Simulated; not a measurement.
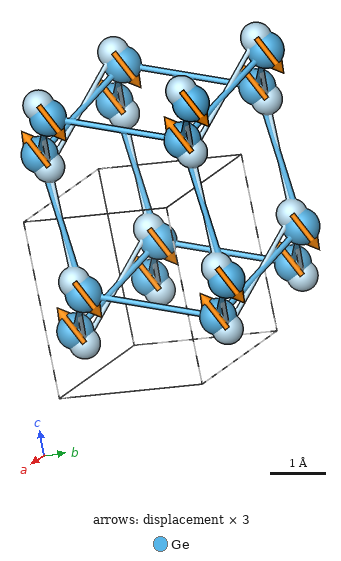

A relaxation of crystalline Ge (set up in P-1). The starting structure is drawn faded, the final one solid; orange arrows show the displacements, magnified 3 times.

Style: ball-and-stick. Shown: the cell of the calculation, reduced to other axes, repeated 2 × 2 × 2 with one cell outlined, slightly off an axis. Lengths and directions refer to the drawn axes.

Case: all atoms moved at random, sigma 0.25 Å for each component, cell strained at random, sigma 0.06; relaxed back.

Level of theory: DFT PBEsol, scalar-relativistic, plane waves, PAW.

Input
```yaml
crystal:
  lattice:
    - [0.0386935345, 2.9769319415, 2.9969934424]
    - [3.1005499369, -0.1374766991, 3.173163676]
    - [2.8250864308, 2.877638669, 0.1379868071]
  atoms:
    - { symbol: Ge, position: [0.5072754515, 0.4216495915, 0.5215237509] }
    - { symbol: Ge, position: [0.7427245485, 0.8283504085, 0.7284762491] }
basis:
  ecutwfc: 420
kpoints:
  mp_grid: { grid: [10, 10, 10] }
hamiltonian:
  xc: pbesol
scf:
  occupations: { method: gaussian, width: 0.15 }
output:
  forces: true
  stress: true
  eigenvalues: true
relax:
  adjacent_minimum: "off"
  f_tol: 0.01
  max_steps: 80
```

Run as
```bash
dft run input.yaml --threads 1 --pin off --max-ram 2560MiB --backend cpu --events-out ev --progress --plain --runs-dir out
```

Question: Describe the change and its energy.

Answer: The largest moves, 0.28 Å, are those of Ge1 and Ge2. Ge1 goes roughly along [0 −2 3]. The lattice vectors keep their values. Some distances before and after: Ge1–Ge2 2.184 → 2.705 Å, Ge1–Ge2 (another image) 3.013 → 2.586 Å, Ge1–Ge2 (another image) 2.680 → 2.505 Å, Ge1–Ge2 (another image) 2.694 → 2.560 Å. Bond angles that change, for instance: Ge2–Ge1–Ge2 127.0° → 112.2°, Ge2–Ge1–Ge2 123.3° → 110.7°, Ge2–Ge1–Ge2 96.0° → 104.1°. The space group, which depends on the tolerance, stays P-1 (No. 2). Over 4 accepted moves (5 points after the start) the energy falls by 544 meV per atom. The largest force component goes from 2.7 to 0.0004 eV/Å. 1 step only repeated the SCF at the same geometry.

Time and hardware: the PBEsol relaxation behind this (2 atoms in its input) needed 89 s (wall time) on one thread of virtual AMD Turin (Zen 5), with a peak memory of 0.69 GiB. The host was shared, and the program was a development build.
